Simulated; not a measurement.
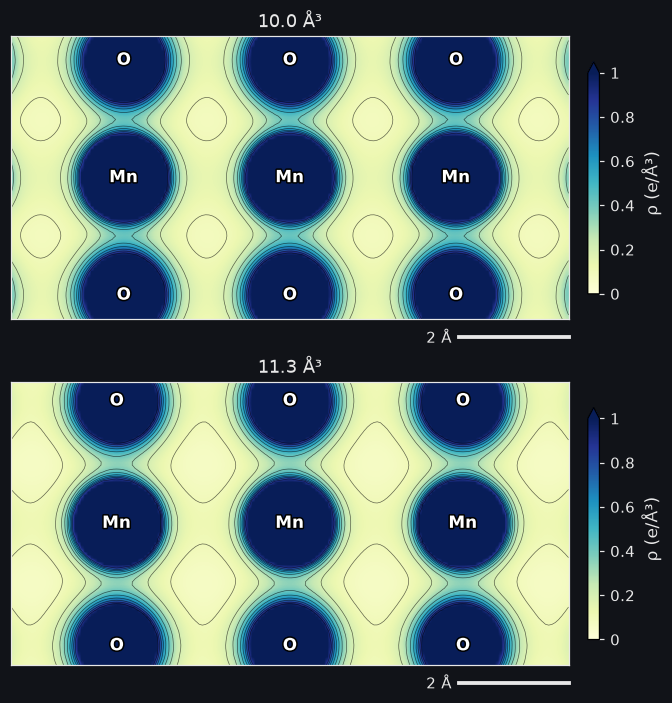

MnO. The valence pseudo-density of cells scaled evenly to different volumes (given per atom above each panel), on the (011̄) plane of each (indices in the axes of the cell below), at one length scale and on one colour scale.

Spin-polarised.

Method: DFT PBE, scalar-relativistic, plane waves, PAW.

Core electrons are frozen (PAW), and the valence fields are smoothed inside the atomic spheres.

The largest cell:

```cif
data_structure
_symmetry_space_group_name_H-M 'P 1'
_symmetry_Int_Tables_number 1
_cell_length_a 3.1725
_cell_length_b 3.1725
_cell_length_c 3.1725
_cell_angle_alpha 60.000
_cell_angle_beta 60.000
_cell_angle_gamma 60.000
_cell_volume 22.58
loop_
_atom_site_label
_atom_site_type_symbol
_atom_site_fract_x
_atom_site_fract_y
_atom_site_fract_z
_atom_site_occupancy
Mn1 Mn 0.00000 0.00000 0.00000 1
O1 O 0.50000 0.50000 0.50000 1
```

| volume (Å³/atom) | Mn–O contact in the plane (Å) | ρ at its midpoint (e/Å³) | pressure (GPa) | largest moment (μB) | 
| --- | --- | --- | --- | --- |
| 9.97 | 2.153 | 0.419 | 11.8 | 3.79 | 
| 10.96 | 2.221 | ? | ? | ? | 
| 11.29 | 2.243 | 0.347 | −3.1 | 4.10 | 

Q: What values belong in the row with question marks?

A: Over the known rows ln ρ falls by 2.09 per Å of Mn–O distance (the line through the two), which gives 0.363 e/Å³ at 2.221 Å; the calculation gives 0.364 e/Å³. For the pressure, a straight line in volume between the neighbouring rows gives 0.6 GPa; the calculation gives 0.0, lower because pressure rises ever faster on compression. For the largest moment, a straight line in volume between the neighbouring rows gives 4.02 μB; the calculation gives 4.04.

Time and hardware: 3 timed runs behind this (inputs of 2 atoms) took 8.4 to 21 s of wall time each, on one thread of Arm Neoverse V2. Launch command: `dft run input.yaml --threads 1 --pin off --max-ram 2560MiB --backend cpu --events-out ev --progress --plain --runs-dir out`. The hosts were shared, so the times are rough. The program was a development build.
